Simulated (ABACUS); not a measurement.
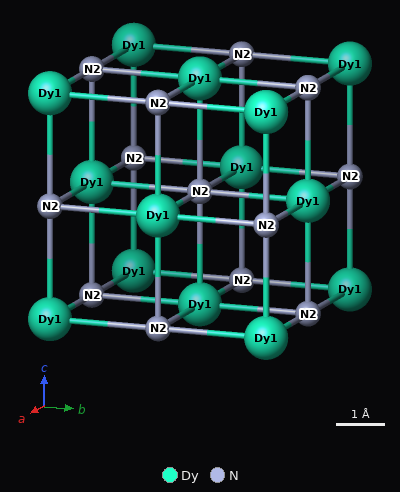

The structure as given in the input (ball-and-stick view of the cell 4 times as large as that of the calculation, set on its symmetry axes, seen slightly off an axis; atoms are numbered from 1 in the order of the input). An atom can appear more than once, as a periodic image. Near neighbours in the periodic cell (some may lie outside the picture): Dy has 6 N at 2.45 Å; N has 6 Dy at 2.45 Å.

**Electronic-structure run of DyN**

System: DyN (Fm-3m, 2 atoms in the cell).
Method: Kohn-Sham DFT of a periodic cell, PBEsol, SSSP 1.3 efficiency PBE (ABACUS 3.10.1).

The structure derives from an entry of the Crystallography Open Database.

The input:
```
INPUT_PARAMETERS
suffix              DyN
calculation         scf
basis_type          pw
pseudo_dir          ./
symmetry            1
dft_functional      pbesol
ecutwfc             55
pseudo_rcut         10
nspin               1
nbands              23
ks_solver           dav
smearing_method     fd
smearing_sigma      0.00367493
scf_thr             1e-08
scf_nmax            100
mixing_type         broyden
mixing_beta         0.7
cal_force           1
cal_stress          1
ecutrho             440
out_chg             1
out_pot             2
out_elf             0
kpar                4
```

File STRU:
```
ATOMIC_SPECIES
Dy 162.5000 Dy.paw.z_20.atompaw.wentzcovitch.v1.2.upf
N 14.0070 N.pbe-n-radius_5.UPF

LATTICE_CONSTANT
1.8897261246

LATTICE_VECTORS
0.0000000000 2.4525000000 2.4525000000
2.4525000000 0.0000000000 2.4525000000
2.4525000000 2.4525000000 0.0000000000

ATOMIC_POSITIONS
Direct

Dy
0.0
1
0.0000000000 0.0000000000 0.0000000000 1 1 1

N
0.0
1
0.5000000000 0.5000000000 0.5000000000 1 1 1
```

File KPT:
```
K_POINTS
0
Gamma
7 7 7 0 0 0
```

Machine: 4 threads of Intel Xeon (Granite Rapids), 32 GiB of memory available, shared host.

Launch command:
```bash
OMP_NUM_THREADS=1 mpirun -np 4 abacus > log
```

What the program printed:
```
ABACUS v3.10.1

               Atomic-orbital Based Ab-initio Computation at UStc

 ------------------------------------------------------------------------------------

 READING GENERAL INFORMATION
                           global_out_dir = OUT.DyN/
                           global_in_card = INPUT
                               pseudo_dir = ./
                              orbital_dir =
                                    DSIZE = 4
                                    GSIZE = 1

 READING UNITCELL INFORMATION
                                    ntype = 2
                  lattice constant (Bohr) = 1.88973
              lattice constant (Angstrom) = 1

 READING ATOM TYPE 1
                               atom label = Dy
                      L=0, number of zeta = 1
                      L=1, number of zeta = 1
                      L=2, number of zeta = 1
             number of atom for this type = 1

 READING ATOM TYPE 2
                               atom label = N
                      L=0, number of zeta = 1
                      L=1, number of zeta = 1
                      L=2, number of zeta = 1
             number of atom for this type = 1

                        TOTAL ATOM NUMBER = 2
DIRECT COORDINATES
    atom                   x                   y                   z     mag                  vx                  vy                  vz
taud_Dy1            0.0000000000        0.0000000000        0.0000000000  0.0000        0.0000000000        0.0000000000        0.0000000000
taud_N1            0.5000000000        0.5000000000        0.5000000000  0.0000        0.0000000000        0.0000000000        0.0000000000

                          Volume (Bohr^3) = 199.092
                             Volume (A^3) = 29.5023

 Lattice vectors: (Cartesian coordinate: in unit of a_0)
                   +0             +2.4525             +2.4525
              +2.4525                  +0             +2.4525
              +2.4525             +2.4525                  +0
 Reciprocal vectors: (Cartesian coordinate: in unit of 2 pi/a_0)
            -0.203874           +0.203874           +0.203874
            +0.203874           -0.203874           +0.203874
            +0.203874           +0.203874           -0.203874
 The esolver type has been set to : ksdft_pw

 !!!!!!!!!!!!!!!!!!!!!!!!!!!!!!!!!!!!!!!!!!!!!!!!!!!!!!!!!
                         NOTICE
 !!!!!!!!!!!!!!!!!!!!!!!!!!!!!!!!!!!!!!!!!!!!!!!!!!!!!!!!!

 PAW POTENTIAL IS NOT SUPPORTED
 CHECK IN FILE : OUT.DyN/warning.log

 !!!!!!!!!!!!!!!!!!!!!!!!!!!!!!!!!!!!!!!!!!!!!!!!!!!!!!!!!
                         NOTICE
 !!!!!!!!!!!!!!!!!!!!!!!!!!!!!!!!!!!!!!!!!!!!!!!!!!!!!!!!!
 Check in file : OUT.DyN/warning.log
```

Standard output:
```
ABACUS v3.10.1

               Atomic-orbital Based Ab-initio Computation at UStc

 !!!!!!!!!!!!!!!!!!!!!!!!!!!!!!!!!!!!!!!!!!!!!!!!!!!!!!!!!
                         NOTICE
 !!!!!!!!!!!!!!!!!!!!!!!!!!!!!!!!!!!!!!!!!!!!!!!!!!!!!!!!!

 PAW POTENTIAL IS NOT SUPPORTED
 CHECK IN FILE : OUT.DyN/warning.log

 !!!!!!!!!!!!!!!!!!!!!!!!!!!!!!!!!!!!!!!!!!!!!!!!!!!!!!!!!
                         NOTICE
 !!!!!!!!!!!!!!!!!!!!!!!!!!!!!!!!!!!!!!!!!!!!!!!!!!!!!!!!!
```

File warning.log:
```
Pseudopot_upf::read_pseudo_upf201_header  warning : PAW POTENTIAL IS NOT SUPPORTED
```

Outcome:

```json
{"quantity": "outcome", "value": "refused by the program"}
{"quantity": "space group (tolerance 0.01 Å)", "value": "Fm-3m (225)"}
{"quantity": "electrons treated", "value": "25"}
```

Diagnosis:

The program refused the input: “PAW POTENTIAL IS NOT SUPPORTED”

Run time: the PBEsol band structure behind this (2 atoms in its input) lasted 0.3 s of wall time on 4 MPI ranks of Intel Xeon 6975P-C (Granite Rapids). The machine was shared with other jobs, which can slow a run.
